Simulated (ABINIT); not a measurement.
Single-point calculation of MgTe

The run: single-point calculation of MgTe (Fm-3m, 2 atoms in the cell). Method and program: Kohn-Sham DFT of a periodic cell, PBE, PseudoDojo NC SR PBE v0.4.1 standard, no spin polarisation (ABINIT 10.8.3).

The structure derives from a Materials Project entry.

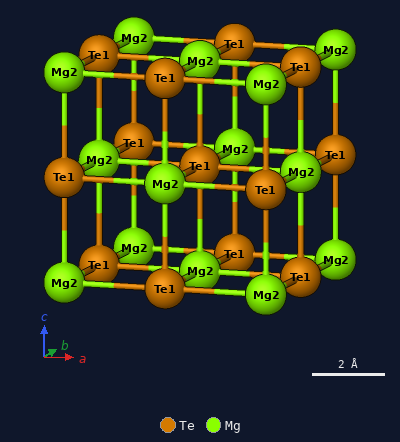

**Figure 1.** The structure (ball-and-stick view of the cell 4 times as large as that of the calculation, set on its symmetry axes, seen slightly off an axis; atoms are numbered from 1 in the order of the input). An atom can appear more than once, as a periodic image. Near neighbours in the periodic cell (some may lie outside the picture): Te has 6 Mg at 2.97 Å; Mg has 6 Te at 2.97 Å.

Results in brief:

| quantity | value |
| --- | --- |
| outcome | converged |
| space group (tolerance 0.01 Å) | Fm-3m (225) |
| electrons treated | 26 |
| free energy | −4471.2235 eV |
| Fermi energy | 4.560 eV |
| gap on the k-point mesh | 0.44 eV |
| pressure | 0.75 GPa |
| largest force (length of the vector) | under 0.001 eV/Å |
| hardware | 4 threads of Arm Neoverse V2, 24 GiB of memory available, shared host |
| wall time | 9.4 s (CPU time 37 s) |
| peak memory | 0.36 GiB |

Input file:
```
pp_dirpath "./"
pseudos "Te.upf, Mg.upf"

acell 3*1.0
rprim
     0.0000000000     5.6170128999     5.6170128999
     5.6170128999     0.0000000000     5.6170128999
     5.6170128999     5.6170128999     0.0000000000
ntypat 2
znucl 52 12
natom 2
typat 1 2
xred
     0.5000000000     0.5000000000     0.5000000000
     0.0000000000     0.0000000000     0.0000000000

ecut 40.0

kptopt 1
ngkpt 6 6 6
nshiftk 1
shiftk 0.0 0.0 0.0

ixc 11

nband 17
occopt 3
tsmear 0.00183747

nstep 100
tolvrs 1.0e-10

iomode 3
prtwf 0
prtden 0
prteig 0
prtebands 0
```

Command:
```bash
mpirun --bind-to none -np 4 abinit run.abi > log 2>&1
```

Log:
```
.Version 10.8.3 of ABINIT
 Symmetries : space group Fm -3 m (#225); Bravais cF (face-center cubic)
================================================================================
 Values of the parameters that define the memory need of the present run
     intxc =       0    ionmov =       0      iscf =       7    lmnmax =       6
     lnmax =       6     mgfft =      48  mpssoang =       3    mqgrid =    3001
     natom =       2  nloc_mem =       1    nspden =       1   nspinor =       1
    nsppol =       1      nsym =      48    n1xccc =    2501    ntypat =       2
    occopt =       3   xclevel =       2
       mpw =        4304          nfft =      110592          nkpt =          16
================================================================================
================================================================================

--------------------------------------------------------------------------------
------------- Echo of variables that govern the present computation ------------
--------------------------------------------------------------------------------
 -outvars: echo values of preprocessed input variables --------
            acell      1.0000000000E+00  1.0000000000E+00  1.0000000000E+00 Bohr
              amu      1.27600000E+02  2.43050000E+01
             ecut      4.00000000E+01 Hartree
              ixc          11
         kptrlatt        6    0    0      0    6    0      0    0    6
          kptrlen      4.76619349E+01
            natom           2
            nband          17
            ngfft          48      48      48
             nkpt          16
            nstep         100
             nsym          48
           ntypat           2
           occopt           3
           prtden           0
        prtebands           0
           prteig           0
            prtwf           0
            rprim      0.0000000000E+00  5.6170128999E+00  5.6170128999E+00
                       5.6170128999E+00  0.0000000000E+00  5.6170128999E+00
                       5.6170128999E+00  5.6170128999E+00  0.0000000000E+00
          spgroup         225
           tolvrs      1.00000000E-10
           tsmear      1.83747000E-03 Hartree
            typat      1  2
           xangst      2.9723952180E+00  2.9723952180E+00  2.9723952180E+00
                       0.0000000000E+00  0.0000000000E+00  0.0000000000E+00
            xcart      5.6170128999E+00  5.6170128999E+00  5.6170128999E+00
                       0.0000000000E+00  0.0000000000E+00  0.0000000000E+00
             xred      5.0000000000E-01  5.0000000000E-01  5.0000000000E-01
                       0.0000000000E+00  0.0000000000E+00  0.0000000000E+00
            znucl       52.00000   12.00000

================================================================================

 chkinp: Checking input parameters for consistency.

================================================================================
== DATASET  1 ==================================================================

--- !DatasetInfo
iteration_state: {dtset: 1, }
dimensions: {natom: 2, nkpt: 16, mband: 17, nsppol: 1, nspinor: 1, nspden: 1, mpw: 4304, }
cutoff_energies: {ecut:  40.0, pawecutdg:  -1.0, }
electrons: {nelect:   2.60000000E+01, charge:   0.00000000E+00, occopt:   3.00000000E+00, tsmear:   1.83747000E-03, }
meta: {optdriver: 0, ionmov: 0, optcell: 0, iscf: 7, paral_kgb: 0, }
...

 Exchange-correlation functional for the present dataset will be:
  GGA: Perdew-Burke-Ernzerhof functional - ixc=11
  J.P.Perdew, K.Burke, M.Ernzerhof, PRL 77, 3865 (1996)

 Real(R)+Recip(G) space primitive vectors, cartesian coordinates (Bohr,Bohr^-1):
 R(1)=  0.0000000  5.6170129  5.6170129  G(1)= -0.0890153  0.0890153  0.0890153
 R(2)=  5.6170129  0.0000000  5.6170129  G(2)=  0.0890153 -0.0890153  0.0890153
 R(3)=  5.6170129  5.6170129  0.0000000  G(3)=  0.0890153  0.0890153 -0.0890153
 Unit cell volume ucvol=  3.5444288E+02 bohr^3
 Angles (23,13,12)=  6.00000000E+01  6.00000000E+01  6.00000000E+01 degrees

 getcut: wavevector=  0.0000  0.0000  0.0000  ngfft=  48  48  48
         ecut(hartree)=     40.000   => boxcut(ratio)=   2.12239

--- Pseudopotential description ------------------------------------------------
- pspini: atom type   1  psp file is ./Te.upf
12 -101130 2 -1 1294                          pspcod,pspxc,lmax,lloc,mmax
     nproj     2     2     2

- pspini: atom type   2  psp file is ./Mg.upf
12 -101130 1 -1 1510                          pspcod,pspxc,lmax,lloc,mmax
     nproj     2     2     0

   1.19482825E+03                                ecore*ucvol(ha*bohr**3)
--------------------------------------------------------------------------------

================================================================================

--- !BeginCycle
iteration_state: {dtset: 1, }
solver: {iscf: 7, nstep: 100, nline: 4, wfoptalg: 0, }
tolerances: {tolvrs: 1.00E-10, }
...

     iter   Etot(hartree)      deltaE(h)  residm     vres2
 ETOT  1  -164.24804248577    -1.642E+02 9.011E-01 1.016E+02
 ETOT  2  -164.31393847053    -6.590E-02 1.786E-02 5.036E+00
 ETOT  3  -164.31441270682    -4.742E-04 5.805E-04 2.911E-01
 ETOT  4  -164.31443007390    -1.737E-05 5.253E-04 3.643E-02
 ETOT  5  -164.31443199371    -1.920E-06 3.433E-05 8.173E-04
 ETOT  6  -164.31443206265    -6.894E-08 3.505E-05 3.309E-05
 ETOT  7  -164.31443206743    -4.774E-09 1.983E-05 8.481E-07
 ETOT  8  -164.31443206748    -4.874E-11 1.389E-05 8.323E-09
 ETOT  9  -164.31443206747     1.819E-12 1.081E-05 1.955E-10
 ETOT 10  -164.31443206747     6.366E-12 7.511E-06 4.869E-13

 At SCF step   10       vres2   =  4.87E-13 < tolvrs=  1.00E-10 =>converged.

 Cartesian components of stress tensor (hartree/bohr^3)
  sigma(1 1)= -2.53561150E-05  sigma(3 2)=  0.00000000E+00
  sigma(2 2)= -2.53561150E-05  sigma(3 1)=  0.00000000E+00
  sigma(3 3)= -2.53561150E-05  sigma(2 1)=  0.00000000E+00

--- !ResultsGS
iteration_state: {dtset: 1, }
comment   : Summary of ground state results
lattice_vectors:
- [  0.0000000,   5.6170129,   5.6170129, ]
- [  5.6170129,   0.0000000,   5.6170129, ]
- [  5.6170129,   5.6170129,   0.0000000, ]
lattice_lengths: [   7.94366,    7.94366,    7.94366, ]
lattice_angles: [ 60.000,  60.000,  60.000, ] # degrees, (23, 13, 12)
lattice_volume:   3.5444288E+02
convergence: {deltae:  6.366E-12, res2:  4.869E-13, residm:  7.511E-06, diffor: null, }
etotal    :  -1.64314432E+02
entropy   :   0.00000000E+00
fermie    :   1.67576701E-01
cartesian_stress_tensor: # hartree/bohr^3
- [ -2.53561150E-05,   0.00000000E+00,   0.00000000E+00, ]
- [  0.00000000E+00,  -2.53561150E-05,   0.00000000E+00, ]
- [  0.00000000E+00,   0.00000000E+00,  -2.53561150E-05, ]
pressure_GPa:   7.4600E-01
xred      :
- [  5.0000E-01,   5.0000E-01,   5.0000E-01, Te]
- [  0.0000E+00,   0.0000E+00,   0.0000E+00, Mg]
cartesian_forces: # hartree/bohr
- [ -0.00000000E+00,  -0.00000000E+00,  -0.00000000E+00, ]
- [ -0.00000000E+00,  -0.00000000E+00,  -0.00000000E+00, ]
force_length_stats: {min:   0.00000000E+00, max:   0.00000000E+00, mean:   0.00000000E+00, }
...

 Integrated electronic density in atomic spheres:
 ------------------------------------------------
 Atom  Sphere_radius  Integrated_density
    1        2.00000         11.99013279
    2        2.00000          8.23834688
================================================================================

 ----iterations are completed or convergence reached----

 Mean square residual over all n,k,spin=   29.030E-09; max=  75.113E-07
 reduced coordinates (array xred) for    2 atoms
       0.500000000000      0.500000000000      0.500000000000
       0.000000000000      0.000000000000      0.000000000000
 rms dE/dt=  0.0000E+00; max dE/dt=  0.0000E+00; dE/dt below (all hartree)
    1       0.000000000000      0.000000000000      0.000000000000
    2       0.000000000000      0.000000000000      0.000000000000

 cartesian coordinates (angstrom) at end:
    1      2.97239521795875     2.97239521795875     2.97239521795875
    2      0.00000000000000     0.00000000000000     0.00000000000000

 cartesian forces (hartree/bohr) at end:
    1     -0.00000000000000    -0.00000000000000    -0.00000000000000
    2     -0.00000000000000    -0.00000000000000    -0.00000000000000
 frms,max,avg= 0.0000000E+00 0.0000000E+00   0.000E+00  0.000E+00  0.000E+00 h/b

 cartesian forces (eV/Angstrom) at end:
    1     -0.00000000000000    -0.00000000000000    -0.00000000000000
    2     -0.00000000000000    -0.00000000000000    -0.00000000000000
 frms,max,avg= 0.0000000E+00 0.0000000E+00   0.000E+00  0.000E+00  0.000E+00 e/A
 length scales=  1.000000000000  1.000000000000  1.000000000000 bohr
              =  0.529177210544  0.529177210544  0.529177210544 angstroms
 Fermi (or HOMO) energy (hartree) =   0.16758   Average Vxc (hartree)=  -0.35182
 Eigenvalues (hartree) for nkpt=  16  k points:
 kpt#   1, nband= 17, wtk=  0.00463, kpt=  0.0000  0.0000  0.0000 (reduced coord)
  -2.64000   -1.41805   -1.41805   -1.41805   -1.15589   -1.15589   -1.15551   -1.15551
  -1.15551   -0.26102    0.15897    0.15897    0.15897    0.23918    0.38124    0.38124
   0.38124
      occupation numbers for kpt#   1
   2.00000    2.00000    2.00000    2.00000    2.00000    2.00000    2.00000    2.00000
   2.00000    2.00000    1.98169    1.98169    1.98169    0.00000    0.00000    0.00000
   0.00000
 prteigrs : prtvol=0 or 1, do not print more k-points.

--- !EnergyTerms
iteration_state     : {dtset: 1, }
comment             : Components of total free energy in Hartree
kinetic             :  9.08382229235404E+01
hartree             :  4.70044843546558E+01
xc                  : -3.25910876542710E+01
Ewald energy        : -8.81663197520414E+01
psp_core            :  3.37100365845317E+00
local_psp           : -1.37316968395158E+02
non_local_psp       : -4.74537580878225E+01
internal            : -1.64314422952644E+02
'-kT*entropy'       : -9.11482428233455E-06
total_energy        : -1.64314432067468E+02
total_energy_eV     : -4.47122347677688E+03
band_energy         : -2.53219409095387E+01
...

 Cartesian components of stress tensor (hartree/bohr^3)
  sigma(1 1)= -2.53561150E-05  sigma(3 2)=  0.00000000E+00
  sigma(2 2)= -2.53561150E-05  sigma(3 1)=  0.00000000E+00
  sigma(3 3)= -2.53561150E-05  sigma(2 1)=  0.00000000E+00

-Cartesian components of stress tensor (GPa)         [Pressure=  7.4600E-01 GPa]
- sigma(1 1)= -7.46002658E-01  sigma(3 2)=  0.00000000E+00
- sigma(2 2)= -7.46002658E-01  sigma(3 1)=  0.00000000E+00
- sigma(3 3)= -7.46002658E-01  sigma(2 1)=  0.00000000E+00

== END DATASET(S) ==============================================================
================================================================================

 -outvars: echo values of variables after computation  --------
            acell      1.0000000000E+00  1.0000000000E+00  1.0000000000E+00 Bohr
           etotal     -1.6431443207E+02
            fcart     -0.0000000000E+00 -0.0000000000E+00 -0.0000000000E+00
                      -0.0000000000E+00 -0.0000000000E+00 -0.0000000000E+00
            rprim      0.0000000000E+00  5.6170128999E+00  5.6170128999E+00
                       5.6170128999E+00  0.0000000000E+00  5.6170128999E+00
                       5.6170128999E+00  5.6170128999E+00  0.0000000000E+00
           strten     -2.5356114974E-05 -2.5356114974E-05 -2.5356114974E-05
                       0.0000000000E+00  0.0000000000E+00  0.0000000000E+00
           xangst      2.9723952180E+00  2.9723952180E+00  2.9723952180E+00
                       0.0000000000E+00  0.0000000000E+00  0.0000000000E+00
             xred      5.0000000000E-01  5.0000000000E-01  5.0000000000E-01
                       0.0000000000E+00  0.0000000000E+00  0.0000000000E+00
 Calculation completed.
```
